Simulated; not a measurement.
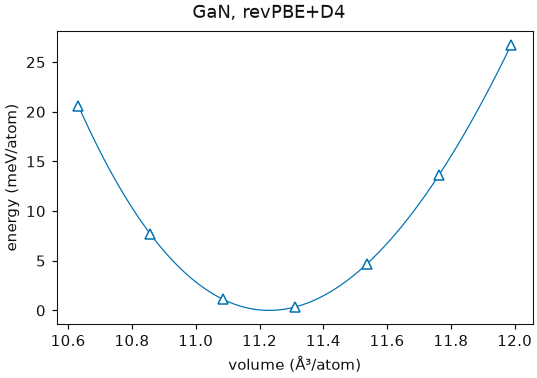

The picture above shows the energy against volume for GaN, space group P6_3mc (No. 186).

Structure:
```xyz
4
Lattice="3.1800 0.0000 0.0000 -1.5900 2.7540 0.0000 0.0000 0.0000 5.1660" Properties=species:S:1:pos:R:3 pbc="T T T"
Ga    1.5900    0.9180    2.5830
Ga    0.0000    1.8360    0.0000
N     1.5900    0.9180    4.5203
N     0.0000    1.8360    1.9373
```

How it was computed, with an electronic-structure code: plane-wave DFT, no spin polarisation; energies at scaled volumes of the given cell, shape and fractions fixed, counted from the fit's minimum, third-order Birch-Murnaghan fit. Level: revPBE with D4.

k mesh 10×10×5; occupations Fermi–Dirac; smearing width 0.05 eV; potentials built-in PAW; wave cutoff 420 eV; density cutoff 1680 eV.

This calculation gives: equilibrium volume 11.23 Å³/atom and bulk modulus 188 GPa.

Now the level changes from revPBE with D4 to revPBE with D3(BJ). The second calculation uses k mesh 10×10×5. How do these quantities change?

The equilibrium volume rises from 11.23 to 11.48 Å³/atom (+2.2 %) and the bulk modulus falls from 188 to 181 GPa (−3.7 %).

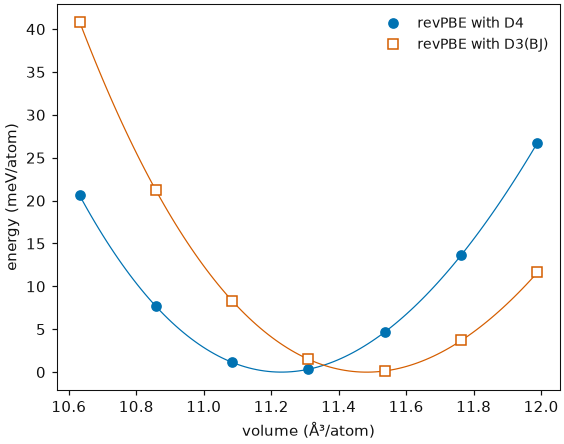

The two results together.

For both, limits of the calculation: the functional was run on potentials made for another functional; the atomic fractions, and in a volume scan the shape, are frozen while scaling, which makes layered, chain and framework solids too stiff.

V0 and the bulk modulus come from third-order Birch–Murnaghan fits.

Wall times with 4 atoms in the input: revPBE+D4 single point (7 runs), 1.1 to 1.5 s each; revPBE+D3(BJ) single point (7 runs), 1.5 to 2 s each; revPBE+D4 equation of state, 8.5 s; revPBE+D3(BJ) equation of state, 12 s. They ran on 2 threads of Intel Xeon 6975P-C (Granite Rapids). Each time covers all that its run computed. The hosts were shared with other jobs. The program was a development build.
